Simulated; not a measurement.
# Run report: Ti, geometry relaxation (part 2 of 3)

Continued. System: Ti (slab, 24 atoms in the cell). Method: DFT PBE, scalar-relativistic, plane waves, PAW, no spin polarisation; cutoff 420 eV, 5×3×1 k-mesh, Gaussian smearing of 0.1 eV. The structure derives from an entry of the Crystallography Open Database. The input holds or restrains some coordinates. It belongs to a series of runs on one base structure; here: clean slab, lower half held.

Geometry of the input (Å; fractional positions):
```
5.8769  0.0000  0.0000
0.0000  9.3013  0.0000
0.0000  0.0000  22.9378
Ti 0.5000  0.3750  0.3706
Ti 0.5000  0.8750  0.3706
Ti 0.0000  0.3750  0.3706
Ti 0.0000  0.8750  0.3706
Ti 0.7500  0.1250  0.4075
Ti 0.7500  0.6250  0.4075
Ti 0.2500  0.1250  0.4075
Ti 0.2500  0.6250  0.4075
Ti 0.7500  0.3750  0.4815
Ti 0.7500  0.8750  0.4815
Ti 0.2500  0.3750  0.4815
Ti 0.2500  0.8750  0.4815
Ti 0.0000  0.1250  0.5185
Ti 0.0000  0.6250  0.5185
Ti 0.5000  0.1250  0.5185
Ti 0.5000  0.6250  0.5185
Ti 0.0000  0.3750  0.5925
Ti 0.0000  0.8750  0.5925
Ti 0.5000  0.3750  0.5925
Ti 0.5000  0.8750  0.5925
Ti 0.2500  0.1250  0.6294
Ti 0.2500  0.6250  0.6294
Ti 0.7500  0.1250  0.6294
Ti 0.7500  0.6250  0.6294
```

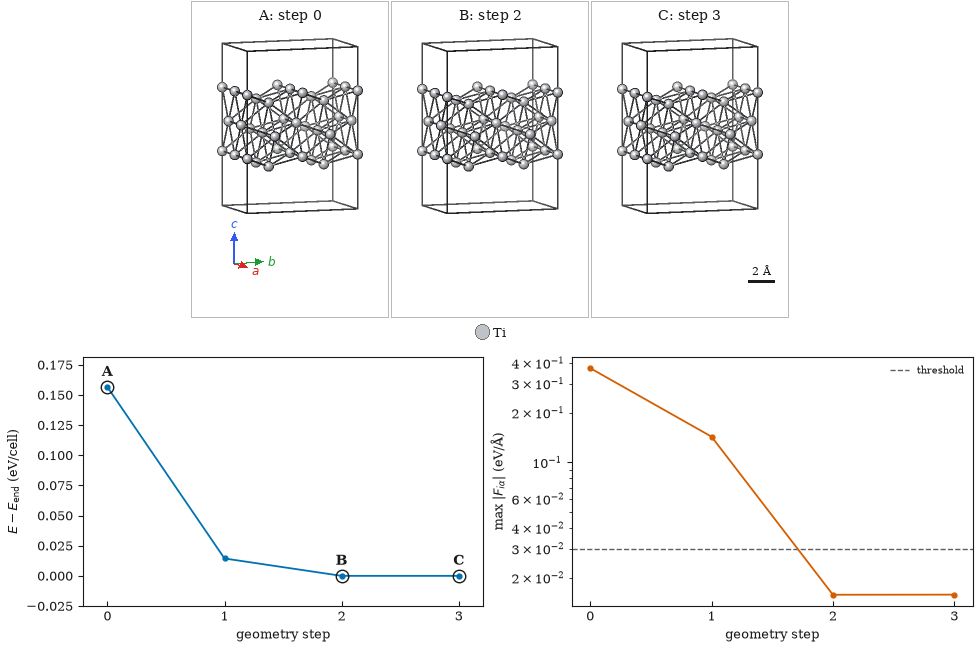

Figure 1. Frames of the restrained relaxation (ball-and-stick view of the cell of the calculation, with the vacuum cut short (origin shifted), seen slightly off an axis) above the curves, on which the letters mark them (the first geometry is step 0 here and step 1 in the log).

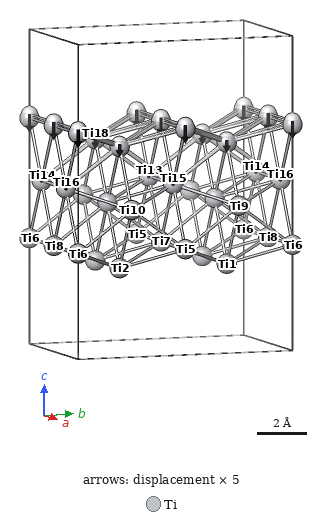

Figure 2. Start (faint) and end (solid) with the displacements as black arrows, magnified 5 times (ball-and-stick view of the cell of the calculation, with the vacuum cut short (origin shifted), seen slightly off an axis). The energy falls by 0.157 eV per cell of the calculation in 3 geometry steps. Largest force component left free by the constraints: 0.37 eV/Å at the start, 0.016 eV/Å at the end. The largest moves, 0.15 Å, are those of Ti21, Ti22, Ti23 and Ti24. The lattice vectors keep their values. Distances before and after: Ti13–Ti21 2.938 → 2.829 Å, Ti10–Ti18 2.938 → 2.847 Å, Ti13–Ti17 2.878 → 2.832 Å, Ti5–Ti13 2.938 → 2.916 Å. (Atoms are counted from 1 in the order of the input.)

```
WARN: The output density's exchange-correlation potential varies sharply where the density is thin. Do not read a vacuum level from v_tot or v_xc, or from such a field of the output density. On a cell that repeats whose density bears no net charge and no dipole along the vacuum's axis use v_es (v_loc + v_h of the components); under efield.dipole_correction with no amplitude use v_es + v_field, which holds any external_charges[].barrier, or the levels of the report's work_function block, which leave it out; under a non-zero efield.amplitude the vacuum is tilted and has no level; on a cell that repeats and bears such a dipole with no correction it is tilted too, and efield.dipole_correction with no amplitude gives each side of its ramp a level where efield: is served; in a cell that repeats whose density bears a net charge (total_charge, or a fill off its count) it is curved and has none; of a slab under crystal.periodic whose density bears no net charge use v_es, which has a level on each side, short of where the two are joined; of another it falls or rises all the way out and has none; of a slab beside external_charges read slab_vacuum_level instead, which it has where they leave it neutral. The grid or the basis barely resolves most such structure, and the values can differ between equally converged runs; as a rule a tighter scf.convergence.dr2_threshold does not remove it. Where the density itself ripples (under the LDA too) a higher basis.ecutwfc lessens it. The files hold the spikes' plane waves up to the density's cutoff. Files: v_tot_of_output_density and the like, and their columns of v_z.tsv (output.write_potential); v_xc_of_output_density and the like, and their columns of v_comp_z.tsv (output.write_potential_components). Measured: with its Gaussian average of σ = 0.25 Å subtracted twice, the exchange-correlation potential is over 0.1 eV at 312 of the grid points where the equally averaged density (valence and model cores) is under 1e-3 e/Å³, and 0.290 eV at the most among them, at an averaged density of 1.2e-8 e/Å³. See output.write_potential in the manual, Limitations
SCF converged after 3 iterations
Free energy (F): -59978.277125 eV
Harris-Foulkes:  -59978.277125 eV  (|F-HF|=3.74e-9)
Internal energy: -59978.057145 eV  (E = F + TS)
E sigma→0 (E₀):  -59978.167135 eV
Entropy (-TS):   -0.219980 eV (-9.166 meV/atom)
Fermi energy:    2.023741 eV
Dipole field:    D = -0.005717 V/Å  (p = -0.039615 e·Å, saw-weighted, corrected)
Work function:   Φ+ = 3.8804 eV   Φ− = 3.7493 eV
Levels:          The Fermi level and band energies are counted from a zero that moves with the ramp; work functions are not
--- Per-component energies (eV) ---
  E_band       = -7052.969180
  E_kinetic    = 6519.880283
  E_local      = -264464.821416  (includes V_loc(G=0)·N_el)
  E_nonlocal   = 209.779693
  E_hartree    = 128847.747239
  E_xc         = -2321.981629
  E_vxc        = -2903.066939  (∫ρ·V_xc dr)
  E_paw        = -25147.414761  (= ΣΔE_a)
  E_vpaw       = -4110.116601  (= ΣTr[D̂ρ^β])
  E_aug_tail   = 0.002787  (compensation charges beyond the density's cutoff)
  E_efield     = 0.000113  (sawtooth field / dipole correction)
  E_vefield    = -0.077841  (∫n·V_field dr)
  E_ewald      = 96378.750545
  E_smearing   = -0.219980  (= −TS)
  E_closure    = 0.000000  (closes the sum)
  Σ components = -59978.277125   (vs F -59978.277125, Δ=0.00e0)
--- Forces (eV/Å), atoms counted from 1 ---
  atom   1  Ti    -0.00000000    -0.00000000     0.32666295
  atom   2  Ti    -0.00000000    -0.00000000     0.32666295
  atom   3  Ti    -0.00000000    -0.00000000     0.32666295
  atom   4  Ti    -0.00000000    -0.00000000     0.32666295
  atom   5  Ti    -0.00000000    -0.00000000     0.07554855
  atom   6  Ti    -0.00000000     0.00000000     0.07554855
  atom   7  Ti    -0.00000000    -0.00000000     0.07554855
  atom   8  Ti    -0.00000000     0.00000000     0.07554855
  atom   9  Ti     0.00000000     0.00000000    -0.39574228
  atom  10  Ti     0.00000000    -0.00000000    -0.39574228
  atom  11  Ti     0.00000000    -0.00000000    -0.39574228
  atom  12  Ti     0.00000000    -0.00000000    -0.39574228
  atom  13  Ti     0.00000000     0.00000000    -0.01578713
  atom  14  Ti     0.00000000    -0.00000000    -0.01578713
  atom  15  Ti     0.00000000     0.00000000    -0.01578713
  atom  16  Ti     0.00000000     0.00000000    -0.01578713
  atom  17  Ti    -0.00000000    -0.00000000     0.00954601
  atom  18  Ti    -0.00000000    -0.00000000     0.00954601
  atom  19  Ti    -0.00000000    -0.00000000     0.00954601
  atom  20  Ti    -0.00000000    -0.00000000     0.00954601
  atom  21  Ti     0.00000000     0.00000000    -0.00021915
  atom  22  Ti     0.00000000     0.00000000    -0.00021915
  atom  23  Ti     0.00000000     0.00000000    -0.00021915
  atom  24  Ti     0.00000000     0.00000000    -0.00021915
  max |Σ_I F_I| component: 3.58e-5 eV/Å
--- Band table (eV; the first three rows and the last of 6) ---
  k-point 0: bands = ["-54.9904", "-54.9825", "-54.9458", "-54.9457", "-54.9203", "-54.9096", "-54.8706", "-54.8705", "-54.7707", "-54.7376", "-54.7180", "-54.7088", "-54.6953", "-54.6939", "-54.6746", "-54.6598", "-54.6584", "-54.6569", "-54.6534", "-54.6493", "-54.6327", "-54.6323", "-54.6259", "-54.6017", "-31.4846", "-31.4531", "-31.4400", "-31.4276", "-31.4161", "-31.4149", "-31.4006", "-31.3859", "-31.3786", "-31.3721", "-31.3668", "-31.3461", "-31.3301", "-31.3107", "-31.3003", "-31.2636",
      "-31.2577", "-31.2501", "-31.2175", "-31.2115", "-31.2110", "-31.1744", "-31.1614", "-31.1599", "-31.1500", "-31.1477", "-31.1218", "-31.1145", "-31.1088", "-31.1057", "-31.0749", "-31.0490", "-31.0118", "-31.0027", "-30.9993", "-30.9988", "-30.9977", "-30.9666", "-30.9631", "-30.9494", "-30.9454", "-30.9169", "-30.9045", "-30.9025", "-30.8749", "-30.8746", "-30.8679", "-30.8635", "-30.8590", "-30.8558", "-30.8468", "-30.8457", "-30.8367", "-30.8350", "-30.8328", "-30.8327",
      "-30.8166", "-30.8051", "-30.7961", "-30.7916", "-30.7866", "-30.7865", "-30.7731", "-30.7536", "-30.7531", "-30.7526", "-30.7494", "-30.7485", "-30.7387", "-30.7122", "-30.6910", "-30.6706", "-3.6761", "-2.3464", "-1.8845", "-1.8843", "-0.9496", "-0.9191", "-0.8974", "-0.3696", "-0.3515", "-0.3364", "-0.3281", "-0.2995", "-0.2984", "-0.2882", "-0.2122", "-0.1723", "-0.0180", "0.1263", "0.1578", "0.1587", "0.2416", "0.3430", "0.3711", "0.3959",
      "0.4032", "0.8723", "0.8958", "1.0247", "1.0398", "1.1891", "1.2020", "1.2381", "1.2536", "1.2771", "1.3073", "1.3192", "1.3429", "1.3444", "1.3480", "1.3645", "1.4656", "1.5974", "1.6217", "1.6337", "2.0257", "2.0367", "2.0554", "2.2159", "2.2177", "2.2308", "2.3422", "2.3457", "2.3503", "2.3581", "2.3795", "2.4720", "2.5107", "2.5408", "2.5646", "2.5660", "2.5680", "2.5921", "2.6263", "2.6363",
      "2.7388", "2.7995", "2.8012", "2.8301", "2.8334", "2.8434", "2.9364", "2.9423", "2.9460", "3.0330", "3.0358", "3.0748", "3.1058"]
  k-point 1: bands = ["-54.9884", "-54.9845", "-54.9458", "-54.9457", "-54.9177", "-54.9123", "-54.8706", "-54.8706", "-54.7652", "-54.7506", "-54.7078", "-54.7061", "-54.6991", "-54.6984", "-54.6694", "-54.6626", "-54.6560", "-54.6533", "-54.6515", "-54.6480", "-54.6434", "-54.6374", "-54.6152", "-54.6054", "-31.4800", "-31.4663", "-31.4343", "-31.4270", "-31.4229", "-31.4181", "-31.3888", "-31.3821", "-31.3680", "-31.3548", "-31.3432", "-31.3237", "-31.3116", "-31.3101", "-31.2981", "-31.2830",
      "-31.2751", "-31.2525", "-31.2477", "-31.2298", "-31.2278", "-31.2213", "-31.2145", "-31.1904", "-31.1701", "-31.1409", "-31.1263", "-31.0889", "-31.0786", "-31.0587", "-31.0328", "-31.0286", "-31.0183", "-31.0019", "-30.9992", "-30.9909", "-30.9903", "-30.9733", "-30.9407", "-30.9345", "-30.9331", "-30.9193", "-30.9137", "-30.9038", "-30.9033", "-30.8889", "-30.8870", "-30.8647", "-30.8583", "-30.8436", "-30.8393", "-30.8389", "-30.8337", "-30.8304", "-30.8258", "-30.8229",
      "-30.8190", "-30.8108", "-30.8055", "-30.8032", "-30.7847", "-30.7813", "-30.7738", "-30.7599", "-30.7597", "-30.7586", "-30.7571", "-30.7346", "-30.7230", "-30.7171", "-30.6979", "-30.6784", "-3.4501", "-2.8100", "-2.1561", "-1.6266", "-0.9440", "-0.8994", "-0.7361", "-0.4429", "-0.4257", "-0.4085", "-0.3903", "-0.3879", "-0.1592", "-0.0748", "-0.0458", "-0.0229", "0.0206", "0.0207", "0.0713", "0.1847", "0.3920", "0.4319", "0.4383", "0.4453",
      "0.6704", "0.8529", "0.8556", "0.9576", "0.9914", "1.0347", "1.0761", "1.1665", "1.1855", "1.2059", "1.2457", "1.2702", "1.2751", "1.3366", "1.3394", "1.3402", "1.5658", "1.5944", "1.6766", "1.7071", "2.0666", "2.0846", "2.0899", "2.1294", "2.1356", "2.1730", "2.2336", "2.2540", "2.2955", "2.4456", "2.4909", "2.5515", "2.5735", "2.5756", "2.6025", "2.6079", "2.6155", "2.6257", "2.6750", "2.7490",
      "2.7527", "2.7792", "2.8024", "2.8280", "2.8490", "2.8549", "2.9189", "2.9220", "2.9342", "2.9577", "3.0216", "3.0292", "3.0652"]
  k-point 2: bands = ["-54.9861", "-54.9790", "-54.9501", "-54.9492", "-54.9156", "-54.9059", "-54.8754", "-54.8743", "-54.7658", "-54.7335", "-54.7164", "-54.7140", "-54.6982", "-54.6922", "-54.6789", "-54.6652", "-54.6558", "-54.6524", "-54.6507", "-54.6487", "-54.6350", "-54.6295", "-54.6284", "-54.6047", "-31.4770", "-31.4486", "-31.4310", "-31.4269", "-31.4216", "-31.3988", "-31.3947", "-31.3768", "-31.3719", "-31.3537", "-31.3336", "-31.3322", "-31.3101", "-31.2888", "-31.2790", "-31.2501",
      "-31.2417", "-31.2352", "-31.2158", "-31.2139", "-31.2038", "-31.2007", "-31.1695", "-31.1683", "-31.1588", "-31.1365", "-31.1186", "-31.1096", "-31.1043", "-31.1008", "-31.0451", "-31.0425", "-31.0294", "-31.0180", "-31.0101", "-31.0089", "-31.0086", "-31.0078", "-30.9617", "-30.9532", "-30.9498", "-30.9098", "-30.9014", "-30.8913", "-30.8840", "-30.8807", "-30.8790", "-30.8777", "-30.8655", "-30.8612", "-30.8572", "-30.8538", "-30.8507", "-30.8452", "-30.8316", "-30.8225",
      "-30.8158", "-30.8080", "-30.8079", "-30.7934", "-30.7847", "-30.7842", "-30.7757", "-30.7756", "-30.7708", "-30.7583", "-30.7484", "-30.7372", "-30.7292", "-30.7245", "-30.7006", "-30.6973", "-3.4712", "-2.1498", "-1.7190", "-1.7182", "-1.0713", "-0.7691", "-0.7618", "-0.7471", "-0.4834", "-0.4640", "-0.2431", "-0.1569", "-0.1549", "-0.1477", "-0.1427", "-0.1308", "0.1400", "0.1825", "0.2222", "0.3509", "0.3615", "0.4123", "0.4864", "0.5216",
      "0.5369", "0.8631", "0.8945", "0.9808", "1.0153", "1.2414", "1.2600", "1.2741", "1.2894", "1.3234", "1.3436", "1.3626", "1.3774", "1.3884", "1.4064", "1.4277", "1.4425", "1.5057", "1.5626", "1.5758", "1.9402", "1.9782", "1.9992", "2.1013", "2.1090", "2.1187", "2.2298", "2.2433", "2.2609", "2.2817", "2.2880", "2.3462", "2.3942", "2.4177", "2.4436", "2.4552", "2.4821", "2.5803", "2.5946", "2.5951",
      "2.6567", "2.6975", "2.6991", "2.7011", "2.7403", "2.7640", "2.8313", "2.8615", "2.8934", "2.9095", "2.9494", "2.9869", "3.0959"]
```

The PBE relaxation behind this (24 atoms in its input) needed 3.3 min of wall time on 4 threads of Arm Neoverse V2, with a peak memory of 4.1 GiB. Launch command: `dft run input.yaml --threads 4 --pin off --max-ram 10240MiB --backend cpu --events-out ev --progress --plain --runs-dir out`. The host was shared, so the time is rough. The program was a development build.
